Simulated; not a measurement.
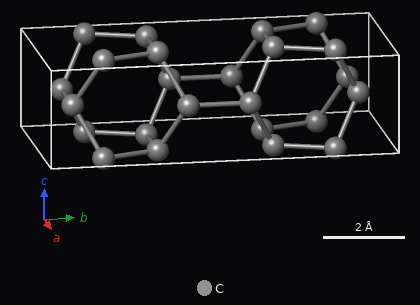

Normal modes of solid C, space group Cmmm (No. 65), at the zone centre. Style: ball-and-stick. Shown: the conventional cell (2 times the calculation's cell), slightly off an axis. Lengths and directions refer to the drawn axes.

Level of theory: DFT r2SCAN, scalar-relativistic, plane waves, PAW. Settings: plane-wave cutoff 500 eV; k-point mesh 6 × 6 × 10; occupations gaussian; smearing width 0.05 eV; no spin polarisation.

Frequencies are those without the non-analytic (LO–TO) term.

> Which optical modes does it have, at what frequencies, and is it stable there?

The calculation's cell holds 8 atoms, so there are 21 optical modes, in 19 levels. No level is unstable.

| level | symmetry | frequency (cm⁻¹) | activity |
| --- | --- | --- | --- |
| 1 | B₃g | 527 | Raman-active |
| 2 | B₁g | 569 | Raman-active |
| 3 | B₂g | 675 | Raman-active |
| 4 | A_u | 683 | silent |
| 5 | B₃u | 778 | infrared-active |
| 6 | B₁g | 923 | Raman-active |
| 7 | A_g | 973 | Raman-active |
| 8 | B₂u | 979 | infrared-active |
| 9 | B₃u | 1012 | infrared-active |
| 10 | A_g | 1045 | Raman-active |
| 11 | B₂u | 1078 | infrared-active |
| 12 | B₁u | 1106 | infrared-active |
| 13 | two close modes | 1185 | not assigned |
| 14 | B₂u | 1233 | infrared-active |
| 15 | B₃g | 1242 | Raman-active |
| 16 | B₂g | 1278 | Raman-active |
| 17 | two close modes | 1296 | not assigned |
| 18 | A_g | 1314 | Raman-active |
| 19 | A_u | 1320 | silent |

The displacement patterns (one member of each degenerate set), 6 of the levels:

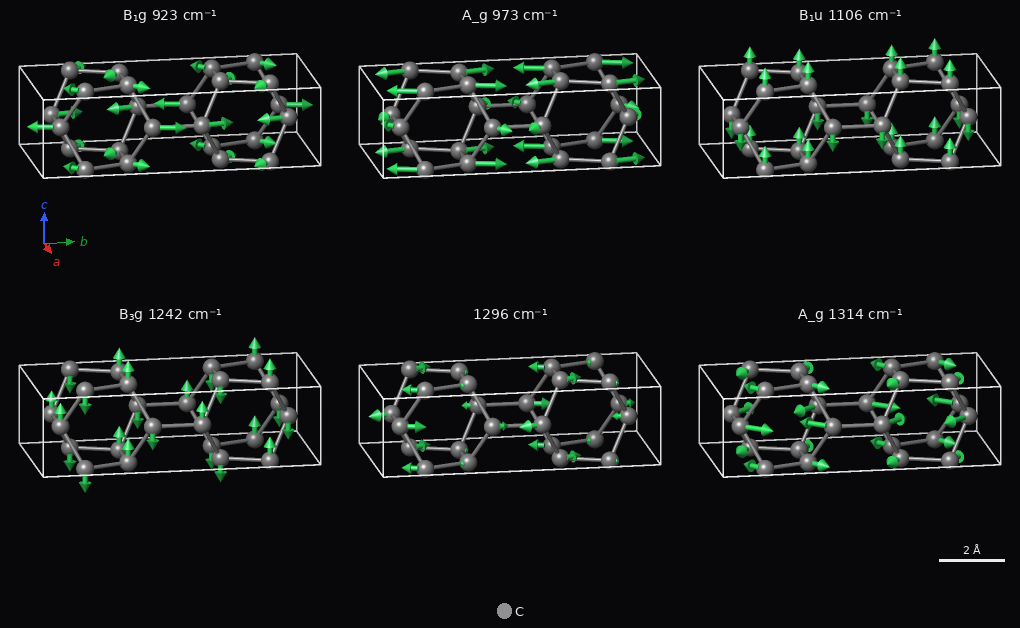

Run time: the r2SCAN phonon run behind this took 2.3 min (wall time) on 2 threads of Arm Neoverse V2, with a peak memory of 0.72 GiB. Command: `dft run input.yaml --threads 2 --pin off --max-ram 5120MiB --backend cpu --events-out ev --progress --plain --runs-dir out`. The host was shared, so the time is rough. The program was a development build.
